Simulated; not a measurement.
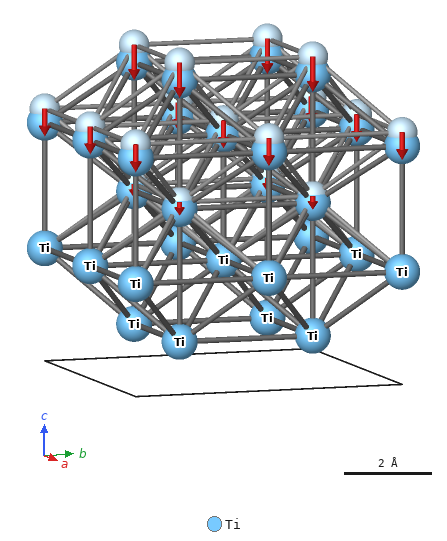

This is a constrained relaxation of a slab of composition Ti (cut from the Im-3m phase). The starting structure is drawn faded, the final one solid; red arrows show the displacements, 2 times their true length.

A ball-and-stick model of the 2 × 2 repeat of the cell, outlined in the plane, without the vacuum, seen slightly off an axis.

Case: clean slab, lower half held. The slab is the (1 0 0) face of Ti. 2 atoms are held fixed.

These are results of an electronic-structure code, DFT r2SCAN, scalar-relativistic, plane waves, PAW, not measurements. Set-up: plane-wave cutoff 500 eV; k-point mesh 9 × 9 × 1; occupations gaussian; smearing width 0.1 eV; no spin polarisation; dipole correction; atoms relaxed in a fixed cell; force threshold 0.03 eV/Å; at most 70 steps.

Describe the change and its energy.

Answer. Over 5 accepted moves (6 points after the start) the energy falls by 52.6 meV per cell of the calculation. Largest force component left free by the constraints: 0.53 eV/Å at the start, 0.016 eV/Å at the end. 1 step only repeated the SCF at the same geometry. The largest move is that of a Ti atom, 0.41 Å along the normal (−c). The cell stays as it was. Some distances before and after: Ti–Ti 3.252 → 2.928 Å, Ti–Ti 3.252 → 2.998 Å, Ti–Ti 3.252 → 3.094 Å, Ti–Ti 2.816 → 2.724 Å. The run took 2.1 min on 2 threads of Arm Neoverse V1 (shared host), peak memory 0.89 GiB.
